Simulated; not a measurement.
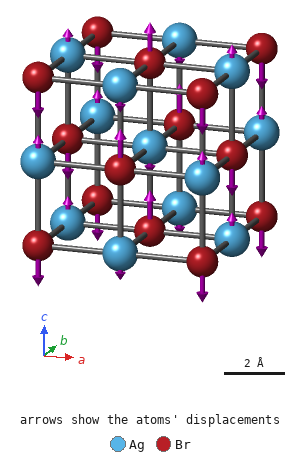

One vibrational mode of solid AgBr at the zone centre of a doubled cell. The purple arrows are the displacements of the atoms (eigenvector over the root of the mass), of arbitrary overall length and sign. Style: ball-and-stick. Shown: the conventional cell (2 times the calculation's cell), slightly off an axis. Lengths and directions refer to the drawn axes.

The calculation used DFT PBE, scalar-relativistic, plane waves, PAW.

The input:
```yaml
crystal:
  lattice:
    - [0.0, -2.9209755352, -2.9209755352]
    - [0.0, 2.9209755352, -2.9209755352]
    - [5.8419510704, 0.0, 0.0]
  atoms:
    - { symbol: Ag, position: [0.5, 0.5, 0.0] }
    - { symbol: Ag, position: [0.0, 0.0, 0.5] }
    - { symbol: Br, position: [0.5, 0.5, 0.5] }
    - { symbol: Br, position: [0.0, 0.0, 0.0] }
basis:
  ecutwfc: 420
kpoints:
  mp_grid: { grid: [8, 8, 6] }
hamiltonian:
  xc: pbe
scf:
  occupations: { method: gaussian, width: 0.05 }
output:
  eigenvalues: true
phonons:
  method: fd
  supercell: [1, 1, 1]
  amplitude: 0.02
  eigenvectors: true
  dielectric: false
```

Command:
```bash
dft run input.yaml --threads 2 --pin off --max-ram 5120MiB --backend cpu --events-out ev --progress --plain --runs-dir out
```

Frequencies are those without the non-analytic (LO–TO) term.

Question: Give the character and frequency of this mode.

Answer: This is a doubly degenerate mode (one member of the set is drawn) at 91 cm⁻¹, level 4 of 5, counted from below (the three translations aside). All motion is along c; atoms of one kind move against one another, with no net shift of any sublattice; it stretches short Ag–Br bonds (2.92 Å); the kinetic energy is shared as Br 78 %, Ag 22 %. It changes sign from one half of the doubled cell to the other: it belongs to the zone boundary, q = (0, 1/2, 1/2) in the reciprocal vectors of the undoubled cell.

The PBE phonon run behind this took 38 s (wall time) on 2 threads of Arm Neoverse V1, with a peak memory of 0.57 GiB. The host was shared with other jobs. The program was a development build.
